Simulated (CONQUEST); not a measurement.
## A series of single points on AsP

System: AsP (12 atoms in the cell).
Method: Kohn-Sham DFT of a periodic cell, PBE, PseudoDojo NC PBE, no spin polarisation (CONQUEST 1.3).

The 7 runs differ only in the geometry, by an even scaling of the cell at fixed fractional positions. The structure derives from a Materials Project entry.

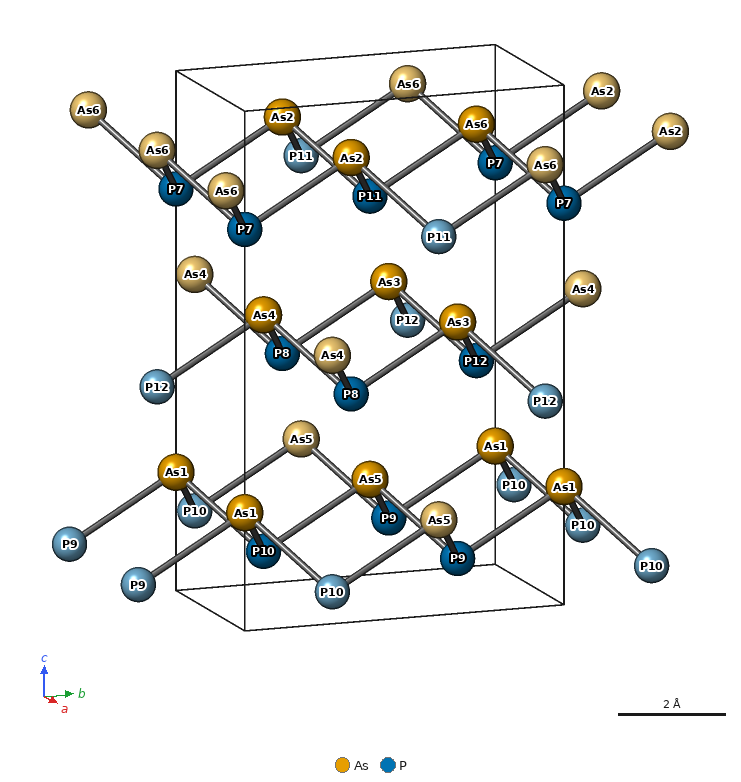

Figure 1. The structure of run 4 (ball-and-stick view of the cell of the calculation, seen slightly off an axis; neighbours outside the cell are drawn fainter; atoms are numbered from 1 in the order of the input).

**Input of run 4**
```
IO.Title AsP
IO.Coordinates coords.dat
IO.FractionalAtomicCoords T
IO.Iprint 2
IO.Iprint_init 1
General.NumberOfSpecies 2
General.PseudopotentialType hamann
AtomMove.TypeOfRun static
AtomMove.FullStress T
Grid.PointsAlongX 36
Grid.PointsAlongY 60
Grid.PointsAlongZ 96
DM.SolutionMethod diagon
Diag.MPMesh T
Diag.GammaCentred T
Diag.MPMeshX 7
Diag.MPMeshY 4
Diag.MPMeshZ 3
Diag.kT 0.00183747
minE.SCTolerance 1e-6
SC.MaxIters 100
IO.AtomChargeOutput T
%block ChemicalSpeciesLabel
1 74.920 As
2 30.970 P
%endblock
```

Command:
```bash
Conquest
```

Lattice vectors (Å) and fractional positions of run 4:
```
   3.685264    0.000000    0.000000
   0.000000    6.383065    0.000000
   0.000000    0.000000    9.978824
As  0.000000  0.000000  0.227477
As  0.000000  0.333333  0.894144
As  0.000000  0.666667  0.560810
As  0.500000  0.166667  0.560810
As  0.500000  0.500000  0.227477
As  0.500000  0.833333  0.894144
P   0.000000  0.000000  0.772523
P   0.000000  0.333333  0.439190
P   0.000000  0.666667  0.105856
P   0.500000  0.166667  0.105856
P   0.500000  0.500000  0.772523
P   0.500000  0.833333  0.439190
```

Run 6 has the same physical settings and fractional positions; its lattice vectors (Å) are:
```
   3.733760    0.000000    0.000000
   0.000000    6.467063    0.000000
   0.000000    0.000000   10.110139
```

**Results, with one run withheld**

| run | volume per atom (Å³) | free energy per atom, from the lowest run given (meV) | pressure (GPa) | gap on the mesh (eV) |
| --- | --- | --- | --- | --- |
| 1 | 18.388 | 29.38 | 7.02 | 0.00 |
| 2 | 18.779 | 14.98 | 4.82 | 0.14 |
| 3 | 19.170 | 5.75 | 2.79 | 0.20 |
| 4 | 19.561 | 0.87 | 1.19 | 0.20 |
| 5 | 19.952 | 0.00 | −0.49 | 0.20 |
| 6 | 20.344 | ? | ? | ? |
| 7 | 20.735 | 9.48 | −3.30 | 0.20 |

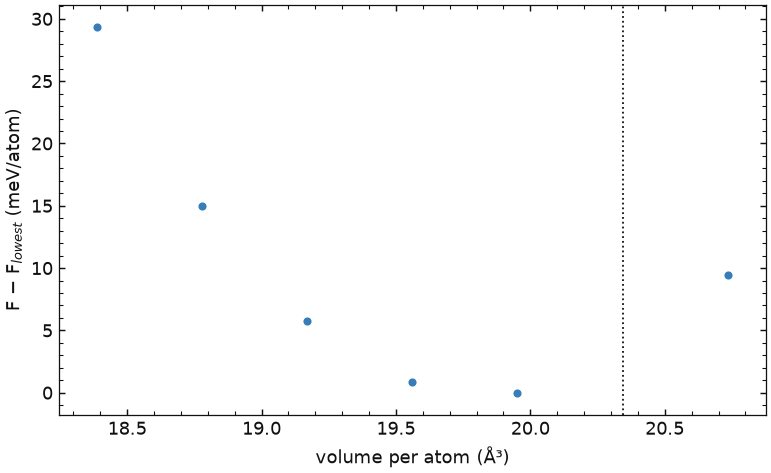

Figure 2. Free energy per atom of the runs given; the dotted line marks run 6.

Estimate the energy of run 6 from the others.

A cubic polynomial in V^(−2/3) (the Birch–Murnaghan form), fitted to the 6 runs given, misses them by at most 0.08 meV per atom. With x = V^(−2/3) − 0.13848 Å⁻², it reads F = 2.2509 + 2376.4 x + 5.9307e+05 x² − 9.0982e+05 x³ (meV per atom). At run 6 it gives 3.05 meV per atom, and the run itself gives 2.98. The slope of the fit gives a pressure −dF/dV of −1.95 GPa there, and the run prints −1.93 GPa. The fit has its minimum at 19.832 Å³ per atom, where V d²F/dV² gives 80.1 GPa. Cell shape and fractional positions are held, so this is the stiffness under even scaling; the relaxed bulk modulus wasn't computed. The gap on the mesh lies between 0.00 eV (run 1) and 0.20 eV (run 3); run 6 has 0.20 eV. These are gaps of this functional on this mesh, which can miss the band edges; they aren't the measured gap.

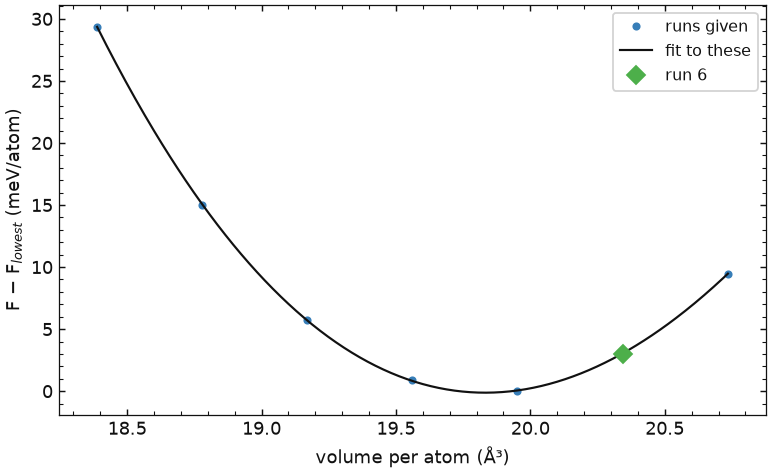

Figure 3. The fit and the withheld run.

**Some lines of the output (run 6)**
```
[...]
          DFT Total Energy                 :      -677.801550964567696 Ha
          Free Energy (E-TS)               :      -677.823827433316637 Ha
          DFT Total Energy                 :      -677.817493565046334 Ha
          Free Energy (E-TS)               :      -677.821899118533679 Ha
          DFT Total Energy                 :      -677.820310311626372 Ha
          Free Energy (E-TS)               :      -677.821355903550398 Ha
          DFT Total Energy                 :      -677.821134973259859 Ha
          Free Energy (E-TS)               :      -677.821352705626964 Ha
          DFT Total Energy                 :      -677.821139412383218 Ha
          Free Energy (E-TS)               :      -677.821352443823571 Ha
          DFT Total Energy                 :      -677.821139554302363 Ha
      | Free Energy as E-TS      =      -677.821352443823571 Ha
      |* DFT total energy        =      -677.821139554302363 Ha
    force: Average pressure:     -1.92939164 GPa
```

Notes: With a small basis of atomic orbitals these values can differ much from converged plane-wave results.

Cost: 7 timed runs behind this (PBE equation of state) needed 70 to 96 s of wall time each (median 75 s), on one thread of Intel Xeon 6975P-C (Granite Rapids). The hosts were shared, so the times are rough.
